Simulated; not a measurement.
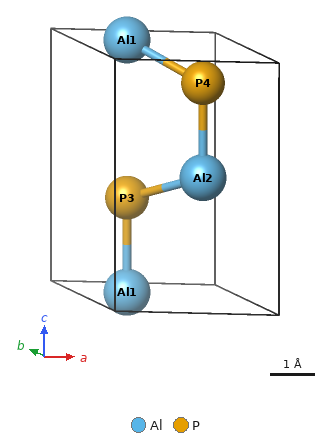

*The structure as given in the input (ball-and-stick view of the cell of the calculation, seen slightly off an axis; atoms are numbered from 1 in the order of the input).*

Near neighbours in the crystal (not all of them lie inside the picture): Al has 4 P at 2.20 to 2.30 Å; P has 4 Al at 2.20 to 2.30 Å.

**Run report: AlP, geometry relaxation**

- system: AlP (P6₃mc, 4 atoms in the cell)
- method: DFT PBEsol, scalar-relativistic, plane waves, PAW, PAW set soft_1, no spin polarisation

The structure derives from a Materials Project entry. Figures and captions count atoms from 1; the log counts them from 0 in places.

## Input
```yaml
crystal:
  lattice:
    - [3.7671238139, 0.0, 0.0]
    - [-1.883561907, 3.2624249221, 0.0]
    - [0.0, 0.0, 5.8620213669]
  atoms:
    - { symbol: Al, position: [0.3333333333, 0.6666666667, 7.94283e-05] }
    - { symbol: Al, position: [0.6666666667, 0.3333333333, 0.5000794283] }
    - { symbol: P, position: [0.3333333333, 0.6666666667, 0.3749205717] }
    - { symbol: P, position: [0.6666666667, 0.3333333333, 0.8749205717] }
basis:
  ecutwfc: 420
kpoints:
  mp_grid: { grid: [9, 9, 6] }
hamiltonian:
  xc: pbesol
  pseudopotentials: { kind: paw, paw: { folder: soft_1 } }
scf:
  occupations: { method: gaussian, width: 0.05 }
output:
  forces: true
  stress: true
  eigenvalues: true
  write_density: true
  write_potential: true
  elf: true
  volumetric_format: npy
relax:
  adjacent_minimum: "off"
  f_tol: 0.01
  max_steps: 30
```

Hardware: 1 thread of AMD EPYC (Zen 5), 64 GiB of memory available, shared host.

Launch command:
```bash
dft run input.yaml --threads 1 --pin off --max-ram 2048MiB --backend cpu --events-out ev --progress --plain --runs-dir out
```

## The program's output
```
Warning: [file] the record states the generating functional pbe (its physics header spells it `PBE`), which answers neither for hamiltonian.xc's functional nor for the pbesol family's — results may be inconsistent (PPs are generated against a specific XC)
Warning: [file] the record states the generating functional pbe (its physics header spells it `PBE`), which answers neither for hamiltonian.xc's functional nor for the pbesol family's — results may be inconsistent (PPs are generated against a specific XC)
Warning: output.stress: scf.convergence.dr2_threshold = 1e-7 eV (the SCF's general default) is looser than the 4e-10 eV advised for a printed stress (1e-10 eV for each atom of the cell: 4). What an SCF threshold leaves in a stress goes as its square root, and in the free energy as the threshold itself, and one threshold admits the most on a small cell: of the crystals measured, under no hybrid functional and no lock of the moments, on runs that ended without the residual-converged pass, on stresses that held no estimate of that error, the worst erred by over 100 MPa in a component at 1e-7 eV an atom and by under 5 at 1e-10. Every solve of this run answers to scf.convergence.dr2_threshold, and the tensor of one is reported: a single SCF on the reported geometry and on this run's grids (its basis.xc_grid and basis.ecutrho_ratio typed), with scf.convergence.dr2_threshold at 4e-10 eV or tighter, prints it and tightens no other solve. Else set scf.convergence.dr2_threshold to 4e-10 eV or tighter. The threshold is an SCF's pass mark: one that does not reach it within its budget of iterations ends unconverged, or closes short of it on a stop that the run arms, and scf.convergence.dr2_threshold's page says what that costs each kind of run
Engine: dft, x86_64-unknown-linux-gnu
Pseudopotentials: kind: paw
Pseudopotential: Al, paw, valence charge 3, recommended cutoff 420 eV (normal), [file]
Pseudopotential: P, paw, valence charge 5, recommended cutoff 420 eV (normal), [file]
Functional definition: PBEsol
  exchange = pbesol_x
  correlation = pbesol_c
Crystal: 4 atoms, lattice volume = 72.044 Å³
Basis set: ecut = 420 eV, 1411 PW (Γ), exchange–correlation on 54×54×80 points (8 copies of the dense FFT grid, shifted against one another)
Bands: 12, of which v1, the nominal top of the filled ones, is band 8 counted from 1 (7 counted from 0)
Symmetry: 12 space group operations
Space group: P63mc (ITA 186), of the structure as read, at distance tolerance 4.2e-5 Å
k-points: 48 of 486 (time reversal used)
Non-local potential: Al, projectors of the file, l = 0: 2, l = 1: 2, l = 2: 1
Non-local potential: P, projectors of the file, l = 0: 2, l = 1: 2, l = 2: 1
PAW form: soft (Blöchl's): semilocal exchange-correlation on the pseudo side does not see the compensation charge
PAW frozen core: Al, regenerated for the run's functional, and the local potential with it (the file was generated under x = pbe(κ = 0.804, μ = 0.2195149727645171), c = pbe(β = 0.06672455060314922))
PAW frozen core: P, regenerated for the run's functional, and the local potential with it (the file was generated under x = pbe(κ = 0.804, μ = 0.2195149727645171), c = pbe(β = 0.06672455060314922))
PAW one-centre angular grid: Al, 110 points (default); XC on 64 Gauss nodes
PAW one-centre angular grid: P, 110 points (default); XC on 64 Gauss nodes
Initial density: superposition of atomic densities (chi_scale 0.1, normalization cell, long waves kept (reshape's long-wave potential 0.00 eV rms))
Initial wavefunctions: pseudopotential atomic-orbital guess
Functional: x = pbesol(κ = 0.804, μ = 0.12345679012345678), c = pbesol(β = 0.046)
SCF iter   1: F=—  HF=-2531.755334 eV  |F-HF|=—  |Δ(HF+E_count)|=         —  Δρ=5.08e-2  dr2=2.26e0  ethr=3.10e-3  ⟨swp⟩=7.1  Hψ=4669  notcnv=0
preconditioner: auto → none  [insulator: Δε(μ)=2.198 eV  Ē_g=9.190 eV  σ=0.050 eV  W_gap=1.00  n_scr=8 (ndim 8)  ℏωp=17.5 eV  f_vac=0.000  D(μ)=0.00/eV (n_scr^D=0)  ε∞_Penn≈4.6]
SCF iter   2: F=—  HF=-2531.014387 eV  |F-HF|=—  |Δ(HF+E_count)|=   7.41e-1  Δρ=1.96e-2  dr2=1.87e-1  ethr=3.10e-3  ⟨swp⟩=3.0  Hψ=1697  notcnv=0
SCF iter   3: F=—  HF=-2530.953179 eV  |F-HF|=—  |Δ(HF+E_count)|=   6.12e-2  Δρ=5.71e-3  dr2=1.71e-2  ethr=1.17e-3  ⟨swp⟩=1.6  Hψ=622  notcnv=0
SCF iter   4: F=—  HF=-2530.948176 eV  |F-HF|=—  |Δ(HF+E_count)|=   5.00e-3  Δρ=5.26e-4  dr2=1.73e-4  ethr=1.07e-4  ⟨swp⟩=2.8  Hψ=976  notcnv=0
SCF iter   5: F=—  HF=-2530.948090 eV  |F-HF|=—  |Δ(HF+E_count)|=   8.67e-5  Δρ=5.59e-5  dr2=2.99e-6  ethr=1.08e-6  ⟨swp⟩=2.5  Hψ=979  notcnv=0
SCF iter   6: F=-2530.948089 eV  HF=-2530.948089 eV  |F-HF|=1.48e-8  |Δ(HF+E_count)|=   3.95e-7  Δρ=1.80e-5  dr2=1.49e-7  ethr=1.56e-8  ⟨swp⟩=13.5  Hψ=5504  notcnv=0
SCF 1 converged in 6 iterations: F = -2530.948089 eV  dr2 = 1.49e-7
  Residual-converged pass: ⟨swp⟩=1.0  Hψ=768  notcnv=0  max |occ|·‖R‖ = 7.0e-9 eV (tolerance 1.0e-8 eV)  dr2=1.49e-7  dr2_onsite=5.44e-9  max |Δocc| = 2.9e-104
  greatest PAW one-centre occupation: 0.776 electrons in one spin orbital (limit 2), on the P atom at site 3 (counted from 0), in its partial waves of l = 0
relax step   1: F+E_penalty+E_count = -2530.94808920 eV  Δ(F+E_penalty+E_count) = +0.000e0 eV  max|allowed force component| = 9.856e-1 eV/Å  Δτ_max = 0.0000 Å  (6 SCF iters, dr2 threshold 2.50e-6 eV, accepted)
Initial density: handed on by an earlier stage of this run
Initial wavefunctions: those handed on with the density
iter 1 solved again at ethr=1.77e-5 eV; its pass at ethr=3.10e-3 eV (dr2=2.84e-3 eV) is discarded
SCF iter   1: F=—  HF=-2531.002431 eV  |F-HF|=—  |Δ(HF+E_count)|=         —  Δρ=2.02e-3  dr2=3.17e-3  ethr=1.77e-5  ⟨swp⟩=2.4  Hψ=3044  notcnv=0
preconditioner: auto → none  [insulator: Δε(μ)=1.280 eV  Ē_g=8.849 eV  σ=0.050 eV  W_gap=1.00  n_scr=8 (ndim 8)  ℏωp=17.5 eV  f_vac=0.000  D(μ)=0.00/eV (n_scr^D=0)  ε∞_Penn≈4.9]
SCF iter   2: F=—  HF=-2531.001454 eV  |F-HF|=—  |Δ(HF+E_count)|=   9.77e-4  Δρ=7.40e-4  dr2=2.48e-4  ethr=1.77e-5  ⟨swp⟩=2.6  Hψ=944  notcnv=0
SCF iter   3: F=—  HF=-2531.001432 eV  |F-HF|=—  |Δ(HF+E_count)|=   2.20e-5  Δρ=1.95e-4  dr2=1.60e-5  ethr=3.79e-7  ⟨swp⟩=13.3  Hψ=6324  notcnv=0
SCF iter   4: F=-2531.001432 eV  HF=-2531.001432 eV  |F-HF|=1.59e-8  |Δ(HF+E_count)|=   5.39e-7  Δρ=7.92e-6  dr2=1.96e-8  ethr=9.99e-8  ⟨swp⟩=11.2  Hψ=4767  notcnv=0
SCF 2 converged in 4 iterations: F = -2531.001432 eV  dr2 = 1.96e-8
relax step   2: F+E_penalty+E_count = -2531.00143213 eV  Δ(F+E_penalty+E_count) = -5.334e-2 eV  max|allowed force component| = 3.897e-1 eV/Å  Δτ_max = 0.0196 Å  (4 SCF iters, dr2 threshold 6.07e-5 eV, accepted)
SCF iter   1: F=—  HF=-2531.013055 eV  |F-HF|=—  |Δ(HF+E_count)|=         —  Δρ=1.33e-3  dr2=1.35e-3  ethr=9.05e-5  ⟨swp⟩=4.1  Hψ=2212  notcnv=0
preconditioner: auto → none  [insulator: Δε(μ)=1.172 eV  Ē_g=8.846 eV  σ=0.050 eV  W_gap=1.00  n_scr=8 (ndim 8)  ℏωp=17.5 eV  f_vac=0.000  D(μ)=0.00/eV (n_scr^D=0)  ε∞_Penn≈4.9]
SCF iter   2: F=—  HF=-2531.012604 eV  |F-HF|=—  |Δ(HF+E_count)|=   4.50e-4  Δρ=5.03e-4  dr2=1.19e-4  ethr=8.43e-6  ⟨swp⟩=2.3  Hψ=1169  notcnv=0
SCF iter   3: F=—  HF=-2531.012598 eV  |F-HF|=—  |Δ(HF+E_count)|=   6.36e-6  Δρ=1.21e-4  dr2=6.28e-6  ethr=5.93e-8  ⟨swp⟩=12.1  Hψ=5878  notcnv=0
SCF iter   4: F=-2531.012598 eV  HF=-2531.012598 eV  |F-HF|=7.42e-8  |Δ(HF+E_count)|=   2.30e-7  Δρ=1.20e-5  dr2=1.25e-7  ethr=3.93e-8  ⟨swp⟩=11.2  Hψ=4742  notcnv=0
SCF 3 converged in 4 iterations: F = -2531.012598 eV  dr2 = 1.25e-7
relax step   3: F+E_penalty+E_count = -2531.01259802 eV  Δ(F+E_penalty+E_count) = -1.117e-2 eV  max|allowed force component| = 3.808e-2 eV/Å  Δτ_max = 0.0133 Å  (4 SCF iters, dr2 threshold 9.49e-6 eV, accepted)
SCF iter   1: F=—  HF=-2531.012738 eV  |F-HF|=—  |Δ(HF+E_count)|=         —  Δρ=1.62e-4  dr2=2.04e-5  ethr=1.12e-6  ⟨swp⟩=2.0  Hψ=1905  notcnv=0
preconditioner: auto → none  [insulator: Δε(μ)=1.170 eV  Ē_g=8.846 eV  σ=0.050 eV  W_gap=1.00  n_scr=8 (ndim 8)  ℏωp=17.5 eV  f_vac=0.000  D(μ)=0.00/eV (n_scr^D=0)  ε∞_Penn≈4.9]
SCF iter   2: F=—  HF=-2531.012714 eV  |F-HF|=—  |Δ(HF+E_count)|=   2.48e-5  Δρ=5.96e-5  dr2=1.67e-6  ethr=1.27e-7  ⟨swp⟩=2.3  Hψ=1164  notcnv=0
SCF iter   3: F=-2531.012714 eV  HF=-2531.012714 eV  |F-HF|=3.04e-9  |Δ(HF+E_count)|=   6.10e-8  Δρ=1.50e-5  dr2=9.60e-8  ethr=6.25e-10  ⟨swp⟩=10.6  Hψ=5381  notcnv=0
SCF 4 converged in 3 iterations: F = -2531.012714 eV  dr2 = 9.60e-8
relax step   4: F+E_penalty+E_count = -2531.01271360 eV  Δ(F+E_penalty+E_count) = -1.156e-4 eV  max|allowed force component| = 1.593e-4 eV/Å  Δτ_max = 0.0015 Å  (3 SCF iters, accepted)
```

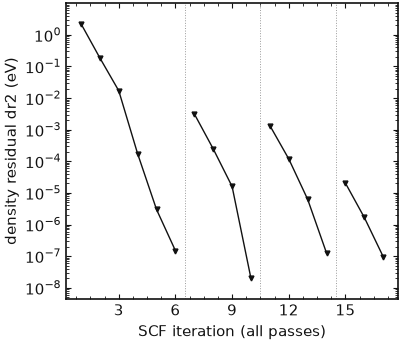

*Convergence of the self-consistent field: density residual dr2 against the SCF iteration. The dotted lines part the SCF passes of the relaxation: geometry steps, rejected trials and re-solves on a re-selected basis.*

The passes take 6, 4, 4 and 3 iterations.

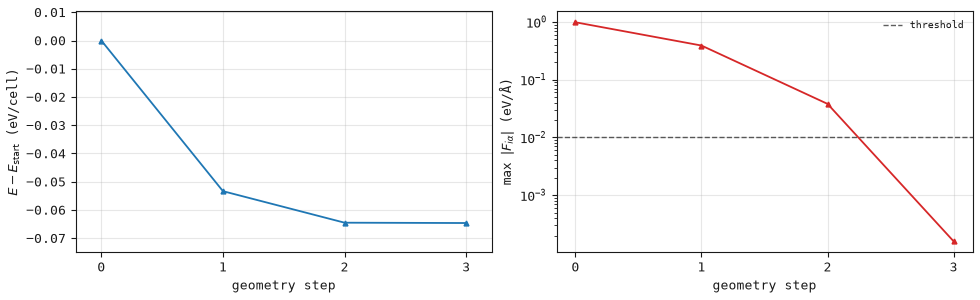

*Progress of the relaxation, step by step (the first geometry is step 0 here and step 1 in the log).*

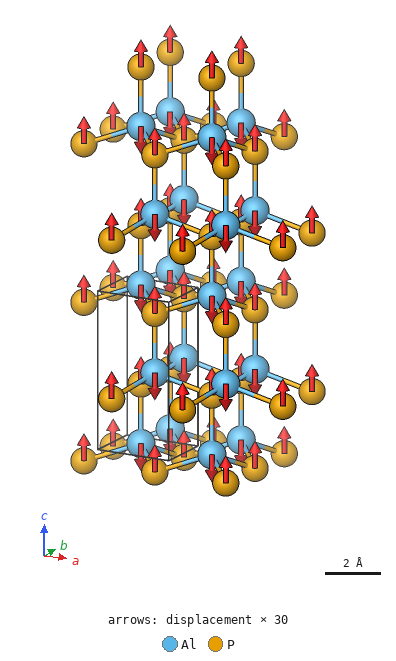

*The starting structure with the displacements as red arrows, magnified 30 times (ball-and-stick view of the cell of the calculation, repeated 2 × 2 × 2, with bonded neighbours outside it, seen slightly off an axis).*

The largest moves, 0.034 Å, are those of Al1, Al2, P3 and P4. Largest moves by element: Al 0.034 Å, P 0.034 Å. The lattice vectors keep their values. Among the contacts that change: Al1–P3 2.197 → 2.266 Å, Al1–P4 2.295 → 2.274 Å. The space group stays P6_3mc (No. 186). After 3 geometry steps the energy has fallen by 64.6 meV per cell of the calculation. The largest force component goes from 0.99 to 0.00016 eV/Å. (Atoms are counted from 1 in the order of the input.)

```
SCF converged after 3 iterations
Free energy (F): -2531.012714 eV
Harris-Foulkes:  -2531.012714 eV  (|F-HF|=3.04e-9)
Internal energy: -2531.012714 eV  (E = F + TS)
E sigma→0 (E₀):  -2531.012714 eV
Fermi energy:    7.197090 eV
--- Per-component energies (eV) ---
  E_band       = 23.338552
  E_kinetic    = 192.280000
  E_local      = -139.807170  (includes V_loc(G=0)·N_el)
  E_nonlocal   = 88.109470
  E_hartree    = 45.917115
  E_xc         = -223.162075
  E_vxc        = -185.879345  (∫ρ·V_xc dr)
  E_paw        = -2001.066922  (= ΣΔE_a)
  E_vpaw       = -23.198623  (= ΣTr[D̂ρ^β])
  E_aug_tail   = -0.000005  (compensation charges beyond the density's cutoff)
  E_ewald      = -493.413596
  E_core_change = 0.130470  (= ΣΔE_core)
  E_smearing   = -0.000000  (= −TS)
  E_closure    = -0.000000  (closes the sum)
  Σ components = -2531.012714   (vs F -2531.012714, Δ=0.00e0)
--- Forces (eV/Å), atoms counted from 1 ---
  atom   1  Al    -0.00000000     0.00000000     0.00017612
  atom   2  Al     0.00000000    -0.00000000     0.00017612
  atom   3  P     -0.00000000     0.00000000    -0.00014242
  atom   4  P      0.00000000     0.00000000    -0.00014242
  max |Σ_I F_I| component: 6.74e-5 eV/Å
--- Stress (GPa, compression-positive) ---
       12.101663       0.000000      -0.000000
        0.000000      12.101663       0.000000
       -0.000000       0.000000      18.383194
  P = ⅓ Tr σ = 14.1955 GPa (141.955 kbar)
--- Band table (eV; the first three rows and the last of 48) ---
  k-point 0: bands = ["-6.0622", "-3.8084", "0.2226", "4.9716", "4.9716", "6.1998", "6.1998", "6.6133", "8.4962", "10.3549", "10.3549", "10.6909"]
  k-point 1: bands = ["-5.9651", "-4.0788", "0.6651", "5.0387", "5.0387", "5.9684", "6.0981", "6.0981", "8.6175", "10.3746", "10.3746", "10.8068"]
  k-point 2: bands = ["-5.6792", "-4.6481", "1.7415", "4.6164", "5.2310", "5.2310", "5.8376", "5.8376", "8.9759", "10.2624", "10.5169", "10.5169"]
  k-point 47: bands = ["-3.4409", "-3.4409", "0.4910", "0.4910", "2.2840", "2.2840", "5.2842", "5.2842", "9.7296", "9.7296", "11.3014", "11.3014"]
--- Relaxed structure (4 steps of the walk, 4 accepted, 0 SCFs on fresh bases) ---
  F+E_penalty+E_count = -2531.01271360 eV   max|allowed force component| = 1.593e-4 eV/Å
  atoms:
    - { symbol: Al, position: [0.3333333333333333, 0.6666666666666666, -0.005788717090744764] }
    - { symbol: Al, position: [0.6666666666666666, 0.3333333333333333, 0.49421128290925526] }
    - { symbol: P, position: [0.3333333333333333, 0.6666666666666666, 0.3807887170907448] }
    - { symbol: P, position: [0.6666666666666666, 0.3333333333333333, 0.8807887170907449] }
```

## Trajectory as extended XYZ (Å, eV, eV/Å), 4 frames, from step=1 to step=4
```
4
Lattice="3.7671 0.0000 0.0000 -1.8836 3.2624 0.0000 0.0000 0.0000 5.8620" Properties=species:S:1:pos:R:3:forces:R:3 step=1 energy=-2530.94809
Al    0.0000    2.1749    0.0005    0.0000   0.0000  -0.9856
Al    1.8836    1.0875    2.9315    0.0000   0.0000  -0.9856
P     0.0000    2.1749    2.1978    0.0000   0.0000   0.9855
P     1.8836    1.0875    5.1288    0.0000   0.0000   0.9855
4
Lattice="3.7671 0.0000 0.0000 -1.8836 3.2624 0.0000 0.0000 0.0000 5.8620" Properties=species:S:1:pos:R:3:forces:R:3 step=2 energy=-2531.00143
Al    0.0000    2.1749   -0.0191    0.0000   0.0000  -0.3897
Al    1.8836    1.0875    2.9119    0.0000   0.0000  -0.3897
P     0.0000    2.1749    2.2174    0.0000   0.0000   0.3898
P     1.8836    1.0875    5.1484    0.0000   0.0000   0.3898
4
Lattice="3.7671 0.0000 0.0000 -1.8836 3.2624 0.0000 0.0000 0.0000 5.8620" Properties=species:S:1:pos:R:3:forces:R:3 step=3 energy=-2531.01260
Al    0.0000    2.1749   -0.0324    0.0000   0.0000  -0.0380
Al    1.8836    1.0875    2.8986    0.0000   0.0000  -0.0380
P     0.0000    2.1749    2.2307    0.0000   0.0000   0.0381
P     1.8836    1.0875    5.1617    0.0000   0.0000   0.0381
4
Lattice="3.7671 0.0000 0.0000 -1.8836 3.2624 0.0000 0.0000 0.0000 5.8620" Properties=species:S:1:pos:R:3:forces:R:3 step=4 energy=-2531.01271
Al    0.0000    2.1749   -0.0339    0.0000   0.0000   0.0002
Al    1.8836    1.0875    2.8971    0.0000   0.0000   0.0002
P     0.0000    2.1749    2.2322    0.0000   0.0000  -0.0001
P     1.8836    1.0875    5.1632    0.0000   0.0000  -0.0001
```

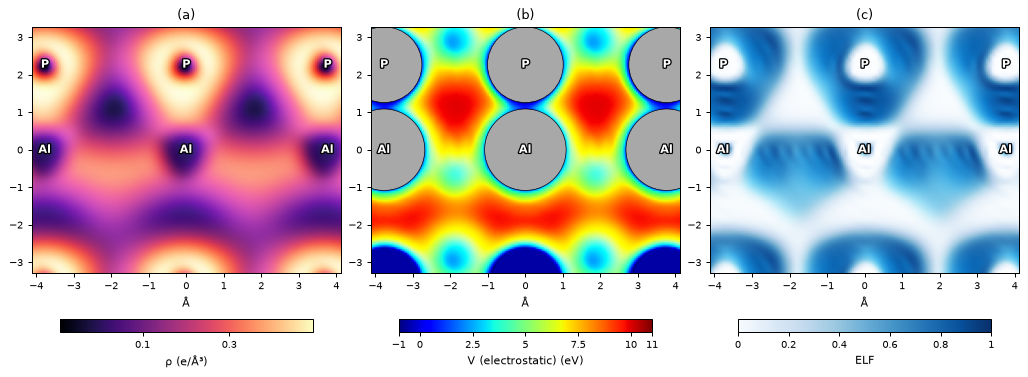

*(a) valence electron density; (b) electrostatic potential energy of an electron; (c) electron localisation function on the (010) plane of the conventional cell. Grey discs, where drawn, cover atomic cores.*

Atoms in the plane: Al and P. Al–P (2.27 Å): ρ at the midpoint is about 0.59 e/Å³; the ELF peaks at about 0.95 between the atoms, which marks a shared electron pair. Away from the nuclei the density in this plane falls to 0.05 e/Å³ at its lowest. Outside the cores the potential energy rises away from the atoms and is highest about 2.1 Å from the nearest atoms; outside the discs it spans about 10 eV, and its zero is arbitrary. The fields are those of the smooth PAW valence density.

## Key numbers

- outcome: converged
- space group (tolerance 0.01 Å): P6₃mc (186)
- electrons treated: 16
- free energy: −2531.0127 eV
- Fermi energy: 7.197 eV
- gap on the k-point mesh: 1.17 eV
- pressure: 14.20 GPa
- final volume: 72.04 Å³
- largest force (length of the vector) at the end: under 0.001 eV/Å
- final cell: a = 3.767 Å, b = 3.767 Å, c = 5.862 Å, α = 90.00°, β = 90.00°, γ = 120.00°
- wall time: 7.2 s
- peak memory: 0.42 GiB

## Remarks

Warnings of the run: the PAW datasets were made with another functional; the SCF threshold is looser than advised for the printed stress. The cell is under a pressure of 14.2 GPa at this level, so it is not at its equilibrium volume.
